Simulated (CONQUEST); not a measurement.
# ZnS: 7 runs along one coordinate

System: ZnS (P6₃mc, 8 atoms in the cell).
Method: Kohn-Sham DFT of a periodic cell, LDA, PseudoDojo NC LDA, no spin polarisation (CONQUEST 1.3).

The 7 runs differ only in the geometry, by an even scaling of the cell at fixed fractional positions. The structure derives from an entry of the Crystallography Open Database.

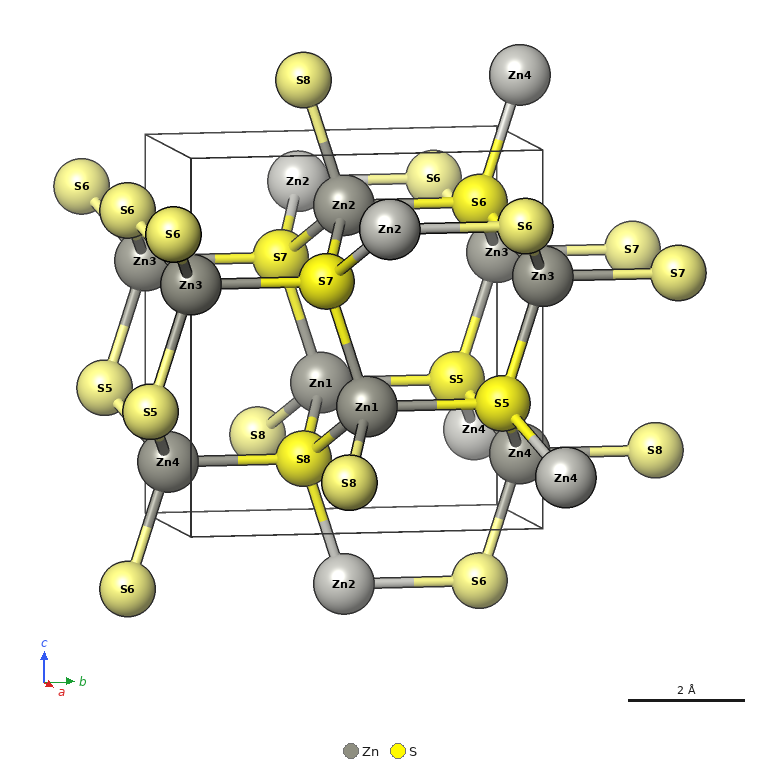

Figure 1. The structure of run 4 (ball-and-stick view of the cell of the calculation, seen slightly off an axis; neighbours outside the cell are drawn fainter; atoms are numbered from 1 in the order of the input).

### Input of run 4
```
IO.Title ZnS
IO.Coordinates coords.dat
IO.FractionalAtomicCoords T
IO.Iprint 2
IO.Iprint_init 1
General.NumberOfSpecies 2
General.PseudopotentialType hamann
AtomMove.TypeOfRun static
AtomMove.FullStress T
Grid.PointsAlongX 36
Grid.PointsAlongY 60
Grid.PointsAlongZ 64
DM.SolutionMethod diagon
Diag.MPMesh T
Diag.GammaCentred T
Diag.MPMeshX 7
Diag.MPMeshY 5
Diag.MPMeshZ 4
Diag.kT 0.00183747
minE.SCTolerance 1e-6
SC.MaxIters 100
IO.AtomChargeOutput T
%block ChemicalSpeciesLabel
1 65.390 Zn
2 32.070 S
%endblock
```

Command:
```bash
Conquest
```

Lattice vectors (Å) and fractional positions of run 4:
```
   3.811000    0.000000    0.000000
   0.000000    6.234000    0.000000
   0.000000    0.000000    6.600846
Zn  0.000000  0.500000  0.333333
Zn  0.500000  0.500000  0.833333
Zn  0.000000  0.000000  0.666667
Zn  0.500000  0.000000  0.166667
S   0.000000  0.885000  0.333333
S   0.500000  0.885000  0.833333
S   0.000000  0.385000  0.666667
S   0.500000  0.385000  0.166667
```

Run 3 has the same physical settings and fractional positions; its lattice vectors (Å) are:
```
   3.785422    0.000000    0.000000
   0.000000    6.192160    0.000000
   0.000000    0.000000    6.556543
```

### Results, with one run withheld

```csv
run,volume per atom (Å³),"free energy per atom, from the lowest run given (meV)",pressure (GPa),gap on the mesh (eV)
1,18.427,6.59,3.61,2.61
2,18.819,0.27,1.70,2.48
3,19.211,?,?,?
4,19.603,0.00,−1.53,2.24
5,19.995,5.37,−2.87,2.13
6,20.387,13.95,−4.19,2.02
7,20.779,25.47,−5.20,1.92
```

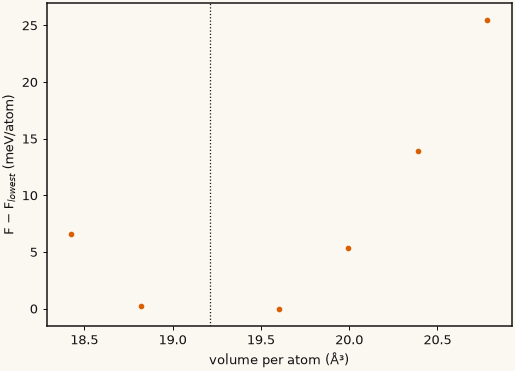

Figure 2. Free energy per atom of the runs given; the dotted line marks run 3.

Estimate the energy of run 3 from the others.

A cubic polynomial in V^(−2/3) (the Birch–Murnaghan form), fitted to the 6 runs given, misses them by at most 0.01 meV per atom. With x = V^(−2/3) − 0.13738 Å⁻², it reads F = 0.35719 − 2166.5 x + 5.4444e+05 x² − 8.7948e+05 x³ (meV per atom). At run 3 it gives −1.80 meV per atom, and the run itself gives −1.88. The slope of the fit gives a pressure −dF/dV of 0.03 GPa there, and the run prints 0.05 GPa. The fit has its minimum at 19.218 Å³ per atom, where V d²F/dV² gives 77.6 GPa. Cell shape and fractional positions are held, so this is the stiffness under even scaling; the relaxed bulk modulus wasn't computed. The gap on the mesh goes, without turning, from 2.61 eV in run 1 to 1.92 eV in run 7; run 3 has 2.36 eV. These are gaps of this functional on this mesh, which can miss the band edges; they aren't the measured gap.

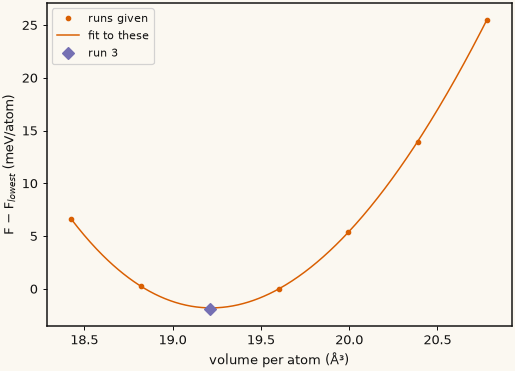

Figure 3. The fit and the withheld run.

### Some lines of the output (run 3)
```
[...]
      Using Fermi-Dirac smearing
          DFT Total Energy                 :      -879.962225621638936 Ha
          DFT Total Energy                 :      -880.053767647996665 Ha
          DFT Total Energy                 :      -880.056454912440699 Ha
          DFT Total Energy                 :      -880.056469398132890 Ha
          DFT Total Energy                 :      -880.056469478226518 Ha
          DFT Total Energy                 :      -880.056469491480698 Ha
      |* DFT total energy        =      -880.056469491480698 Ha
    force: Average pressure:      0.05216674 GPa
```

Notes: With a small basis of atomic orbitals these values can differ much from converged plane-wave results.

Run times: 7 timed runs behind this (LDA equation of state) took 40 to 43 s of wall time each (median 41 s), on one thread of Intel Xeon Gold 6455B (Sapphire Rapids). The hosts were shared, so the times are rough.
